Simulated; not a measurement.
**CdSe: density, localisation and related maps**

```
CELL_PARAMETERS angstrom
0.00000 -6.08262 0.00000
0.00000 0.00000 -6.08262
6.08262 0.00000 0.00000
ATOMIC_POSITIONS crystal
Cd 0.24151 0.00000 0.50000
Cd 0.74151 0.50000 0.50000
Cd 0.75849 0.00000 0.00000
Cd 0.25849 0.50000 0.00000
Se 0.50000 0.26644 0.25000
Se 0.00000 0.76644 0.25000
Se 0.00000 0.23356 0.75000
Se 0.50000 0.73356 0.75000
```

Space group C222₁; a cell that goes back to a database of computed crystals (as listed there, or changed since), not necessarily the ambient phase; not relaxed (largest force 1.0 eV/Å).

Level of theory: DFT PBEsol, scalar-relativistic, plane waves, PAW.

The density is the valence pseudo-density of a PAW calculation; it isn't the true density close to the nuclei.

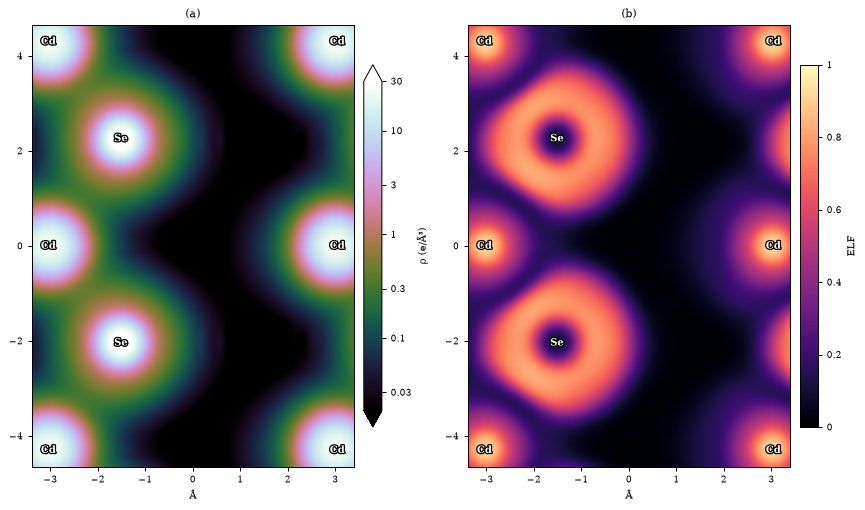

Figure 1. (a) valence electron density; (b) ELF on the (110) plane of the conventional cell.

Interpret the plot.

The plane passes through Cd and Se nuclei.
Cd–Se (2.55 Å): the density is about 0.45 e/Å³ at the midpoint; the ELF is about 0.40 at the midpoint.
Cd–Se (2.72 Å): ρ is about 0.33 e/Å³ halfway; the ELF is about 0.40 at the midpoint and 0.15 at its lowest between the atoms.
Between the atoms the lowest density in this plane is 0.005 e/Å³.
The features right at Cd lie inside the PAW spheres, where the map follows smoothed inner orbitals and isn't to be read closely.

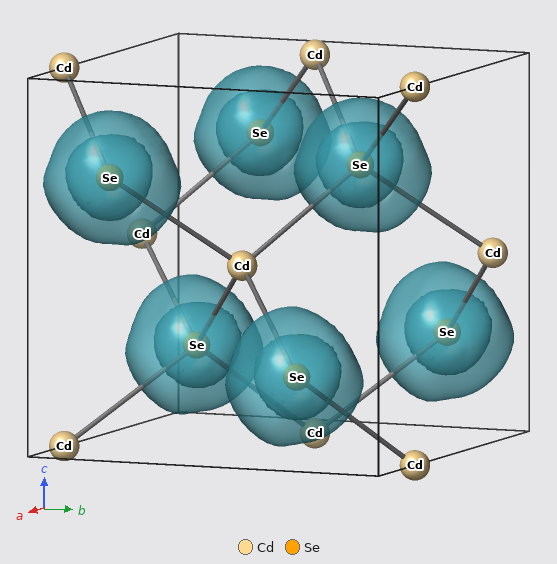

Figure 2. Isosurface of the ELF at 0.75 (cyan), seen slightly off an axis. Only the valence region is drawn (cores and ρ < 0.01 e/Å³ removed). Sticks mark near contacts.

What do the ELF domains correspond to?

The ELF exceeds this value in four regions wrapped around Se (the valence shell of each), counted in one cell of 8 atoms. Any copies at cell faces, edges or corners count once.

Metal or insulator at this level of theory?

It is gapped, with a Kohn–Sham gap of 0.47 eV on the k-point mesh, an upper bound to the gap of this method.

Time and hardware: the PBEsol single point behind this (4 atoms in its input) needed 92 s on one thread of Arm Neoverse N1, with a peak memory of 0.52 GiB. The command was `dft run input.yaml --threads 1 --pin off --max-ram 2048MiB --backend cpu --events-out ev --progress --plain --runs-dir out`. The host was shared with other jobs. The program was a development build.
